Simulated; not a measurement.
System: In$_{4}$As$_{4}$N (slab).

Input

```
crystal:
  lattice:
    - [8.6438581907, 0.0, 0.0]
    - [-4.3219290954, 7.4858007799, 0.0]
    - [0.0, 0.0, 23.2369504117]
  atoms:
    - { symbol: As, position: [0.5, 0.0, 0.344279256] }
    - { symbol: As, position: [0.5, 0.5, 0.344279256] }
    - { symbol: As, position: [0.0, 0.0, 0.344279256] }
    - { symbol: As, position: [0.0, 0.5, 0.344279256] }
    - { symbol: In, position: [0.1666666667, 0.8333333333, 0.3822450849] }
    - { symbol: In, position: [0.1666666667, 0.3333333333, 0.3822450849] }
    - { symbol: In, position: [0.6666666667, 0.8333333333, 0.3822450849] }
    - { symbol: In, position: [0.6666666667, 0.3333333333, 0.3822450849] }
    - { symbol: As, position: [0.6666666667, 0.8333333333, 0.5052169817] }
    - { symbol: As, position: [0.6666666667, 0.3333333333, 0.5052169817] }
    - { symbol: As, position: [0.1666666667, 0.8333333333, 0.5052169817] }
    - { symbol: As, position: [0.1666666667, 0.3333333333, 0.5052169817] }
    - { symbol: In, position: [0.3333333333, 0.6666666667, 0.5339764449] }
    - { symbol: In, position: [0.3333333333, 0.1666666667, 0.5339764449] }
    - { symbol: In, position: [0.8333333333, 0.6666666667, 0.5339764449] }
    - { symbol: In, position: [0.8333333333, 0.1666666667, 0.5339764449] }
    - { symbol: "N", position: [0.2816177027, 0.7119356682, 0.6831311291] }
    - { symbol: "N", position: [0.3333333333, 0.6666666667, 0.6475885994] }
basis:
  ecutwfc: 420
kpoints:
  mp_grid: { grid: [3, 3, 1] }
hamiltonian:
  xc: pbe
  dispersion: d3bj
scf:
  occupations: { method: gaussian, width: 0.1 }
output:
  forces: true
  eigenvalues: true
  write_density: true
  write_potential: true
  elf: true
  volumetric_format: npy
relax:
  adjacent_minimum: "off"
  f_tol: 0.04
  max_steps: 100
  constraints: [{ sites: [0, 1, 2, 3, 4, 5, 6, 7] }]
efield:
  axis: 3
  dipole_correction: true
  ramp_width: 0.04
```

Run with:

```sh
dft run input.yaml --threads 4 --pin off --max-ram 10240MiB --backend cpu --events-out ev --progress --plain --runs-dir out
```

The fields are those of the run's last geometry, not of the input's.

Relaxed with some atoms held in place (force components of up to 0.3 eV/Å remain on those).

All numbers below come from DFT PBE+D3(BJ), scalar-relativistic, plane waves, PAW.

Question: Predict the valence pseudo-density and electron localisation function between the atoms.

Answer: In–As (2.85 Å): the density is about 0.26 e/Å³ at the midpoint; the ELF is about 0.40 at the midpoint and 0.20 at its lowest between the atoms.

Question: Does the calculation give a band gap?

Answer: It has no gap at the Fermi level at this level of theory.

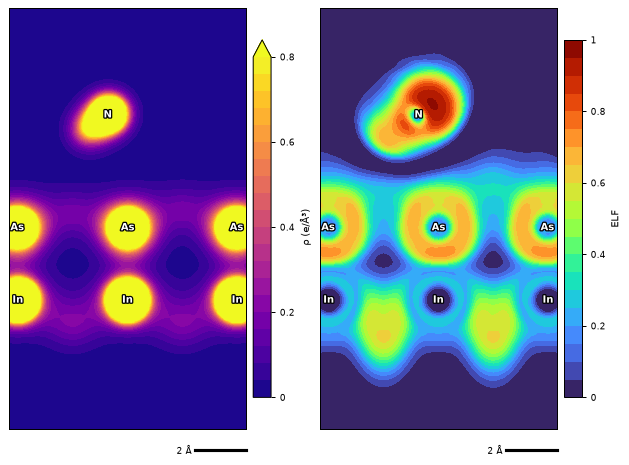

Computed valence pseudo-density and electron localisation function on the (100) plane of the calculation cell, a cut from vacuum to vacuum, in this order. Atoms just off the plane (N, 0.7 Å away) can leave unmarked features too.

The density is the valence pseudo-density of a PAW calculation; it isn't the true density close to the nuclei.

Timing: the PBE+D3(BJ) relaxation behind this (18 atoms in its input) took 6.2 min of wall time on 4 threads of Intel Xeon 6975P-C (Granite Rapids), with a peak memory of 4.2 GiB. The host was shared, so the time is rough. The program was a development build.
